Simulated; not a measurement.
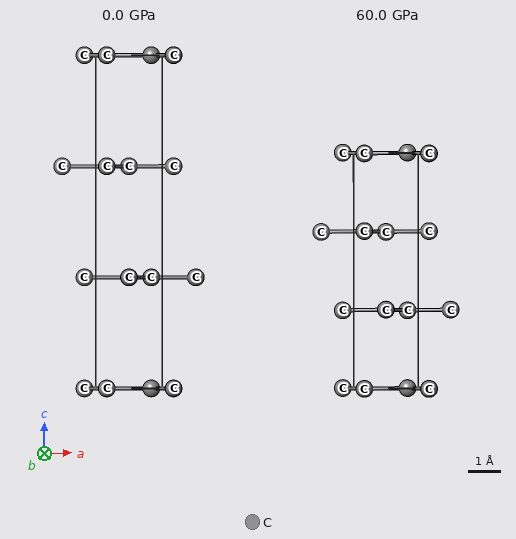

Solid C (set up in C2/m), relaxed (cell and atoms) at several target pressures. The picture shows the first and the last member. A ball-and-stick model of the conventional cell (3 times the calculation's cell), seen along the b axis. Lengths and directions refer to the drawn axes.

Computed with an electronic-structure code: DFT r2SCAN, scalar-relativistic, plane waves, PAW. Set-up: plane-wave cutoff 500 eV; k-point mesh 14 × 14 × 8 at 0.0 to 8.0, 18 × 18 × 12 at 15.0, 18 × 18 × 18 at 30.0 and 60.0 GPa; occupations gaussian; smearing width 0.02 eV; no spin polarisation; cell and atoms relaxed; force threshold 0.008 eV/Å.

```csv
pressure (GPa),volume (Å³/atom),a (Å),c (Å)
0.0,9.233,2.456,10.605
3.0,?,?,?
8.0,7.908,2.441,9.195
15.0,7.437,2.430,8.725
30.0,6.819,2.410,8.133
60.0,6.116,2.378,7.493
```

Question: Fill in the missing row.

Answer: Murnaghan's form V = V₀(1 + B′P/B₀)^(−1/B′), with V₀ = 9.233 Å³ from the row at zero pressure, fits the other rows with B₀ = 32.1 GPa and B′ = 6.22 (largest miss 0.037 Å³). At 3.0 GPa it gives 9.233 × (1 + 6.22 × 3.0/32.1)^(−1/6.22) = 8.577 Å³ per atom. The calculation gives 8.470 Å³/atom (a = 2.450 Å, c = 9.779 Å). The estimate is 0.107 Å³/atom too high. From the first member to the last: C–C 1.418 → 1.373 Å.

The whole series:

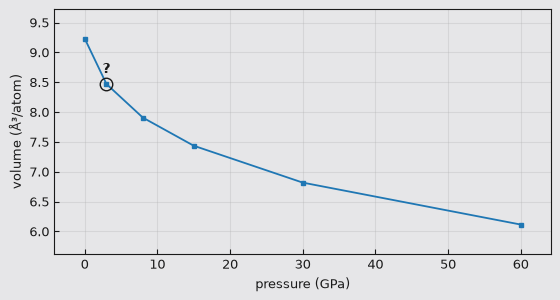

Timing: 6 of the runs behind this (inputs of 2 atoms) took 39 s to 2.2 min of wall time each (median 79 s), on one thread of Intel Xeon Platinum 8488C (Sapphire Rapids). Among them: r2SCAN cell relaxation, 39 s. Launch command: `dft run input.yaml --threads 1 --pin off --max-ram 2560MiB --backend cpu --events-out ev --progress --plain --runs-dir out`. The hosts were shared, and the program was a development build.
